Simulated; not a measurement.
**Geometry relaxation, with input and output: Li3P (part 2 of 2)**

The same run, continued: Li3P (8 atoms in the cell); DFT, r2SCAN, dispersion d4, plane waves, PAW, no spin polarisation; cutoff 500 eV, 5×5×3 k-mesh, Gaussian smearing of 0.0295 eV. The structure derives from an entry of the Crystallography Open Database.

Geometry of the input (Å; fractional positions):
```
2.1367  3.7008  0.0000
-2.1367  3.7008  0.0000
0.0000  0.0000  7.5957
P  0.3333  0.3334  0.2500
P  0.6666  0.6667  0.7500
Li 0.0000  0.0000  0.2500
Li 0.0000  0.0000  0.7500
Li 0.3333  0.3334  0.5830
Li 0.6666  0.6667  0.0830
Li 0.3333  0.3334  0.9170
Li 0.6667  0.6667  0.4170
```

## Output, continued
```
--- Per-component energies (eV) ---
  E_band       = -527.606729
  E_kinetic    = 275.312271
  E_local      = -838.428716  (includes V_loc(G=0)·N_el)
  E_nonlocal   = -132.645853
  E_hartree    = 245.763108
  E_xc         = -182.335716
  E_vxc        = -222.975063  (∫ρ·V_xc dr)
  E_paw        = -1282.750715  (= ΣΔE_a)
  E_vpaw       = -111.435485  (= ΣTr[D̂ρ^β])
  E_aug_tail   = -0.000605  (compensation charges beyond the density's cutoff)
  E_vtau       = 11.040585  (kinetic-family band-sum trace: ∫τ·v_τ [+ j·A + Jᵃ·Aᵃ] dr)
  E_ewald      = -840.245679
  E_disp       = -0.287010  (pairwise vdW)
  E_core_change = -0.181684  (= ΣΔE_core)
  E_smearing   = -0.000000  (= −TS)
  E_closure    = 0.000000  (closes the sum)
  Σ components = -2755.800601   (vs F -2755.800601, Δ=0.00e0)
--- Forces (eV/Å), atoms counted from 1 ---
  atom   1  P      0.00000000    -0.00000000     0.00000000
  atom   2  P     -0.00000000     0.00000000    -0.00000000
  atom   3  Li     0.00000000    -0.00000000     0.00000000
  atom   4  Li     0.00000000     0.00000000    -0.00000000
  atom   5  Li     0.00000000    -0.00000000    -0.00005217
  atom   6  Li    -0.00000000     0.00000000    -0.00005217
  atom   7  Li     0.00000000    -0.00000000     0.00005217
  atom   8  Li     0.00000000     0.00000000     0.00005217
  max |Σ_I F_I| component: 1.85e-17 eV/Å
--- Stress (GPa, compression-positive) ---
        0.011031      -0.000000      -0.000000
        0.000000       0.011031      -0.000000
       -0.000000      -0.000000       0.007553
  P = ⅓ Tr σ = 0.0099 GPa (0.099 kbar)
--- Band table (eV; the first three rows and the last of 10) ---
  k-point 0: bands = ["-43.6824", "-43.6566", "-43.6529", "-43.6277", "-43.2721", "-43.2720", "-6.4570", "-6.0392", "-0.1203", "2.6897", "2.8534", "2.8534", "3.2770", "3.2770", "6.2627", "7.6740", "7.6740", "7.7485", "8.0754", "8.0754", "8.2817", "9.6008"]
  k-point 1: bands = ["-43.6787", "-43.6686", "-43.6411", "-43.6312", "-43.2721", "-43.2720", "-6.3638", "-6.1563", "0.3937", "1.6831", "2.9567", "2.9567", "3.1693", "3.1693", "7.3075", "7.5659", "7.5659", "7.7849", "7.7849", "7.9978", "8.2146", "9.6117"]
  k-point 2: bands = ["-43.6794", "-43.6549", "-43.6541", "-43.6300", "-43.2724", "-43.2722", "-6.2927", "-5.9279", "0.1798", "1.6160", "2.1779", "2.2397", "2.6187", "2.9732", "6.4909", "7.5197", "7.7718", "8.0154", "8.6008", "8.8950", "9.3926", "9.5979"]
  k-point 9: bands = ["-43.6679", "-43.6650", "-43.6431", "-43.6402", "-43.2730", "-43.2728", "-5.7871", "-5.7452", "0.2659", "0.4815", "1.0820", "1.5684", "1.8218", "2.0426", "5.4860", "6.9159", "7.9265", "8.8420", "9.2182", "9.2735", "11.1033", "11.8936"]
--- Relaxed structure (3 steps of the walk, 3 accepted, 1 SCFs on fresh bases) ---
  F+E_penalty+E_count = -2755.80060079 eV   max|allowed force component| = 5.217e-5 eV/Å   (the final SCF, on the basis selected at the relaxed cell)
  cell:  # Å, volume = 115.9311 Å³
    - [2.108138907025924, 3.651403696381622, -6.750445711325323e-35]
    - [-2.108138907025924, 3.651403696381622, -3.177059667909856e-34]
    - [4.447180438249426e-34, -3.953049278443935e-34, 7.5302777020342315]
  atoms:
    - { symbol: P, position: [0.33333333333333326, 0.33333333333333326, 0.25] }
    - { symbol: P, position: [0.6666666666666666, 0.6666666666666666, 0.7499999999999999] }
    - { symbol: Li, position: [-3.353572844769225e-17, 2.1108061045577164e-17, 0.25] }
    - { symbol: Li, position: [-3.353572844769225e-17, 2.1108061045577164e-17, 0.7499999999999999] }
    - { symbol: Li, position: [0.33333333333333326, 0.33333333333333326, 0.584390465747426] }
    - { symbol: Li, position: [0.6666666666666666, 0.6666666666666666, 0.08439046574742601] }
    - { symbol: Li, position: [0.33333333333333326, 0.33333333333333326, 0.9156095342525739] }
    - { symbol: Li, position: [0.6666666666666666, 0.6666666666666666, 0.41560953425257396] }
```

## File rho_z.tsv
```
# z_ang	rho[e/angstrom^3]
# format = dft-planar-average/11
# lattice	2.108138907	3.651403696	-0.000000000
# lattice	-2.108138907	3.651403696	-0.000000000
# lattice	0.000000000	-0.000000000	7.530277702
# sites	8
# site	15	-0.000000000	2.434269131	1.882569426
# site	15	0.000000000	4.868538262	5.647708277
# site	3	-0.000000000	-0.000000000	1.882569426
# site	3	-0.000000000	-0.000000000	5.647708277
# site	3	0.000000000	2.434269131	4.400622493
# site	3	-0.000000000	4.868538262	0.635483642
# site	3	0.000000000	2.434269131	6.894794060
# site	3	-0.000000000	4.868538262	3.129655209
0.000000	5.582892e-2
0.125505	6.713457e-2
0.251009	1.079957e-1
0.376514	1.799411e-1
0.502019	2.580489e-1
0.627523	3.034955e-1
0.753028	2.955370e-1
0.878532	2.507659e-1
1.004037	2.076937e-1
1.129542	1.931198e-1
1.255046	2.054460e-1
1.380551	2.346103e-1
1.506056	2.843550e-1
1.631560	3.556157e-1
1.757065	4.244297e-1
1.882569	4.534749e-1
2.008074	4.244297e-1
2.133579	3.556157e-1
2.259083	2.843550e-1
2.384588	2.346103e-1
2.510093	2.054460e-1
2.635597	1.931198e-1
2.761102	2.076937e-1
2.886606	2.507659e-1
3.012111	2.955370e-1
3.137616	3.034955e-1
3.263120	2.580489e-1
3.388625	1.799411e-1
3.514130	1.079957e-1
3.639634	6.713457e-2
3.765139	5.582892e-2
3.890643	6.713457e-2
4.016148	1.079957e-1
4.141653	1.799411e-1
4.267157	2.580489e-1
4.392662	3.034955e-1
4.518167	2.955370e-1
4.643671	2.507659e-1
4.769176	2.076937e-1
4.894681	1.931198e-1
5.020185	2.054460e-1
5.145690	2.346103e-1
5.271194	2.843550e-1
5.396699	3.556157e-1
5.522204	4.244297e-1
5.647708	4.534749e-1
5.773213	4.244297e-1
5.898718	3.556157e-1
6.024222	2.843550e-1
6.149727	2.346103e-1
6.275231	2.054460e-1
6.400736	1.931198e-1
6.526241	2.076937e-1
6.651745	2.507659e-1
6.777250	2.955370e-1
6.902755	3.034955e-1
7.028259	2.580489e-1
7.153764	1.799411e-1
7.279268	1.079957e-1
7.404773	6.713457e-2
```

## File v_z.tsv
```
# z_ang	v_es[eV]	v_tot[eV]
# format = dft-planar-average/11
# xc	r2scan
# density_cutoff_ev	2000
# datasets	P=:simpson_from_first_knot:soft:shift=0	Li=:simpson_from_first_knot:soft
# lattice	2.108138907	3.651403696	-0.000000000
# lattice	-2.108138907	3.651403696	-0.000000000
# lattice	0.000000000	-0.000000000	7.530277702
# sites	8
# site	15	-0.000000000	2.434269131	1.882569426
# site	15	0.000000000	4.868538262	5.647708277
# site	3	-0.000000000	-0.000000000	1.882569426
# site	3	-0.000000000	-0.000000000	5.647708277
# site	3	0.000000000	2.434269131	4.400622493
# site	3	-0.000000000	4.868538262	0.635483642
# site	3	0.000000000	2.434269131	6.894794060
# site	3	-0.000000000	4.868538262	3.129655209
0.000000	3.876604e0	-2.112495e0
0.125505	3.726129e0	-2.141597e0
0.251009	3.378781e0	-2.894652e0
0.376514	3.019822e0	-3.977944e0
0.502019	2.727967e0	-4.739470e0
0.627523	2.553254e0	-5.368634e0
0.753028	2.503845e0	-5.765311e0
0.878532	2.497979e0	-6.101676e0
1.004037	2.396230e0	-6.433334e0
1.129542	1.958459e0	-7.148423e0
1.255046	9.339162e-1	-8.496532e0
1.380551	-6.278872e-1	-1.039926e1
1.506056	-2.376890e0	-1.257900e1
1.631560	-3.872594e0	-1.448376e1
1.757065	-4.856300e0	-1.576449e1
1.882569	-5.201742e0	-1.619861e1
2.008074	-4.856300e0	-1.576449e1
2.133579	-3.872594e0	-1.448376e1
2.259083	-2.376890e0	-1.257900e1
2.384588	-6.278872e-1	-1.039926e1
2.510093	9.339162e-1	-8.496532e0
2.635597	1.958459e0	-7.148423e0
2.761102	2.396230e0	-6.433334e0
2.886606	2.497979e0	-6.101676e0
3.012111	2.503845e0	-5.765311e0
3.137616	2.553254e0	-5.368634e0
3.263120	2.727967e0	-4.739470e0
3.388625	3.019822e0	-3.977944e0
3.514130	3.378781e0	-2.894652e0
3.639634	3.726129e0	-2.141597e0
3.765139	3.876604e0	-2.112495e0
3.890643	3.726129e0	-2.141597e0
4.016148	3.378781e0	-2.894652e0
4.141653	3.019822e0	-3.977944e0
4.267157	2.727967e0	-4.739470e0
4.392662	2.553254e0	-5.368634e0
4.518167	2.503845e0	-5.765311e0
4.643671	2.497979e0	-6.101676e0
4.769176	2.396230e0	-6.433334e0
4.894681	1.958459e0	-7.148423e0
5.020185	9.339162e-1	-8.496532e0
5.145690	-6.278872e-1	-1.039926e1
5.271194	-2.376890e0	-1.257900e1
5.396699	-3.872594e0	-1.448376e1
5.522204	-4.856300e0	-1.576449e1
5.647708	-5.201742e0	-1.619861e1
5.773213	-4.856300e0	-1.576449e1
5.898718	-3.872594e0	-1.448376e1
6.024222	-2.376890e0	-1.257900e1
6.149727	-6.278872e-1	-1.039926e1
6.275231	9.339162e-1	-8.496532e0
6.400736	1.958459e0	-7.148423e0
6.526241	2.396230e0	-6.433334e0
6.651745	2.497979e0	-6.101676e0
6.777250	2.503845e0	-5.765311e0
6.902755	2.553254e0	-5.368634e0
7.028259	2.727967e0	-4.739470e0
7.153764	3.019822e0	-3.977944e0
7.279268	3.378781e0	-2.894652e0
7.404773	3.726129e0	-2.141597e0
```

## Trajectory as extended XYZ (Å, eV, eV/Å), 4 frames, from step=1 to step=4
```
8
Lattice="2.1367 3.7009 0.0000 -2.1367 3.7009 0.0000 0.0000 0.0000 7.5957" Properties=species:S:1:pos:R:3:forces:R:3 step=1 energy=-2755.78065 pressure_GPa=-1.38
P     0.0000    2.4672    1.8989    0.0000   0.0000   0.0000
P     0.0000    4.9345    5.6967    0.0000   0.0000   0.0000
Li    0.0000    0.0000    1.8989    0.0000   0.0000   0.0000
Li    0.0000    0.0000    5.6967    0.0000   0.0000   0.0000
Li    0.0000    2.4672    4.4283    0.0000   0.0000   0.0334
Li    0.0000    4.9345    0.6304    0.0000   0.0000   0.0334
Li    0.0000    2.4672    6.9652    0.0000   0.0000  -0.0334
Li    0.0000    4.9345    3.1674    0.0000   0.0000  -0.0334
8
Lattice="2.1114 3.6570 0.0000 -2.1114 3.6570 0.0000 0.0000 0.0000 7.5325" Properties=species:S:1:pos:R:3:forces:R:3 step=2 energy=-2755.80062 pressure_GPa=-0.13
P     0.0000    2.4380    1.8831    0.0000   0.0000   0.0000
P     0.0000    4.8760    5.6494    0.0000   0.0000   0.0000
Li    0.0000    0.0000    1.8831    0.0000   0.0000   0.0000
Li    0.0000    0.0000    5.6494    0.0000   0.0000   0.0000
Li    0.0000    2.4380    4.4001    0.0000   0.0000   0.0073
Li    0.0000    4.8760    0.6338    0.0000   0.0000   0.0073
Li    0.0000    2.4380    6.8987    0.0000   0.0000  -0.0073
Li    0.0000    4.8760    3.1324    0.0000   0.0000  -0.0073
8
Lattice="2.1081 3.6514 0.0000 -2.1081 3.6514 0.0000 0.0000 0.0000 7.5303" Properties=species:S:1:pos:R:3:forces:R:3 step=3 energy=-2755.80085 pressure_GPa=0.01
P     0.0000    2.4343    1.8826    0.0000   0.0000   0.0000
P     0.0000    4.8685    5.6477    0.0000   0.0000   0.0000
Li    0.0000    0.0000    1.8826    0.0000   0.0000   0.0000
Li    0.0000    0.0000    5.6477    0.0000   0.0000   0.0000
Li    0.0000    2.4343    4.4006    0.0000   0.0000   0.0000
Li    0.0000    4.8685    0.6355    0.0000   0.0000   0.0000
Li    0.0000    2.4343    6.8948    0.0000   0.0000   0.0000
Li    0.0000    4.8685    3.1297    0.0000   0.0000   0.0000
8
Lattice="2.1081 3.6514 0.0000 -2.1081 3.6514 0.0000 0.0000 0.0000 7.5303" Properties=species:S:1:pos:R:3:forces:R:3 step=4 energy=-2755.80060 pressure_GPa=0.01
P     0.0000    2.4343    1.8826    0.0000   0.0000   0.0000
P     0.0000    4.8685    5.6477    0.0000   0.0000   0.0000
Li    0.0000    0.0000    1.8826    0.0000   0.0000   0.0000
Li    0.0000    0.0000    5.6477    0.0000   0.0000   0.0000
Li    0.0000    2.4343    4.4006    0.0000   0.0000  -0.0001
Li    0.0000    4.8685    0.6355    0.0000   0.0000  -0.0001
Li    0.0000    2.4343    6.8948    0.0000   0.0000   0.0001
Li    0.0000    4.8685    3.1297    0.0000   0.0000   0.0001
```

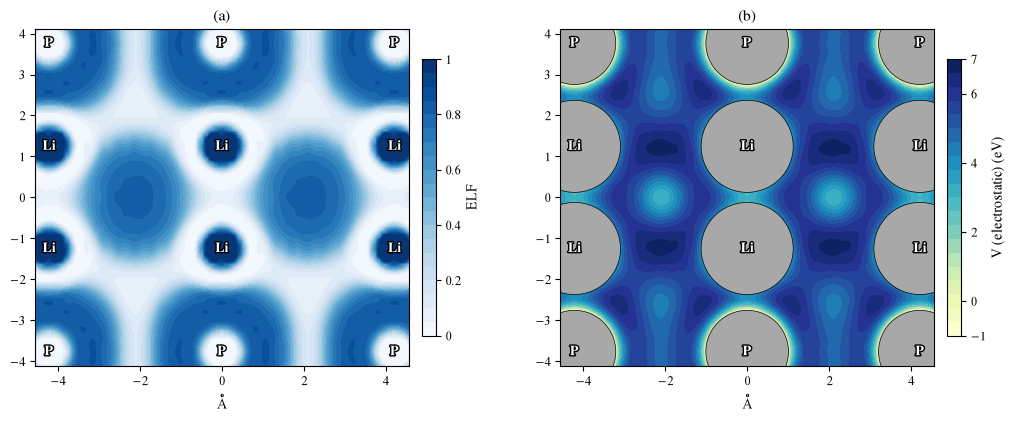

Figure 1. (a) ELF; (b) electrostatic potential (local pseudopotential plus Hartree) felt by an electron on the (100) plane of the conventional cell. Grey discs, where drawn, cover atomic cores. The plane passes through P and Li nuclei. Li–Li (2.49 Å): the ELF is about 0.05 at the midpoint. Li–P (2.52 Å): the ELF is about 0.85 at the midpoint. The strong features right at Li lie inside the PAW spheres (semicore, d or f shells) and say nothing about bonding. Outside the cores the potential energy rises away from the atoms and is highest about 1.7 Å from the nearest atoms; outside the discs it spans about 7 eV, and its zero is arbitrary. The plotted fields are those of the smooth pseudo-waves, so they aren't physical inside the PAW spheres.

## Results in brief

| quantity | value |
| --- | --- |
| outcome | converged |
| space group (tolerance 0.01 Å) | P6₃/mmc (194) |
| electrons treated | 28 |
| free energy | −2755.8006 eV |
| Fermi energy | 4.012 eV |
| gap on the k-point mesh | 1.47 eV |
| pressure | 0.01 GPa |
| final volume | 115.93 Å³ |
| largest force (length of the vector) at the end | under 0.001 eV/Å |
| final cell | a = 4.216 Å, b = 4.216 Å, c = 7.530 Å, α = 90.00°, β = 90.00°, γ = 60.00° |
| wall time | 21 s |
| peak memory | 0.62 GiB |

## Notes

Settings noted for this run: hamiltonian.dispersion set to d4; scf.algorithm set to density_mixing. Warnings of the run: the structure was made exactly symmetric.

Hardware used: one thread of Arm Neoverse V2. The host was shared, and the program was a development build.
